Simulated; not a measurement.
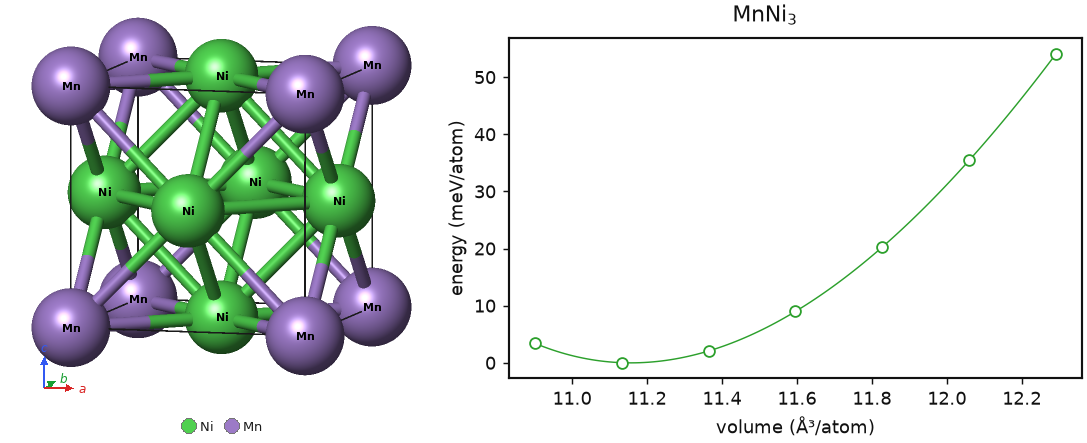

Caption: Energy against volume for MnNi₃, space group Pm-3m (No. 221). The conventional cell is drawn beside the plot.

A third-order Birch–Murnaghan fit gives V0 = 11.16 Å³/atom, B0 = 179 GPa and B′ = 4.4. The energy is 3.46 meV/atom at volume 10.90 Å³/atom and 54.12 meV/atom at 12.29 Å³/atom; the lowest computed point is at volume 11.13 Å³/atom (0.01 meV/atom), and no other minimum shows.

Method: all-electron LAPW DFT, collinear spins; energies at scaled volumes of the given cell, shape and fractions fixed, counted from the fit's minimum, third-order Birch-Murnaghan fit. Level: r2SCAN, collinear spin.

k mesh 7×7×7; occupations Fermi–Dirac; smearing width 0.05 eV; potentials all electron LAPW, scalar relativistic; program settings basis error eV/atom 0.002.

Cell as given: a = 3.593 Å, b = 3.593 Å, c = 3.593 Å, α = 90.00°, β = 90.00°, γ = 90.00°; 4 atoms.

Run time: a run of the r2SCAN equation of state behind this (4 atoms in its input) took 2.4 min of wall time on 4 threads of Arm Neoverse V2. The host was shared with other jobs. The program was a development build.
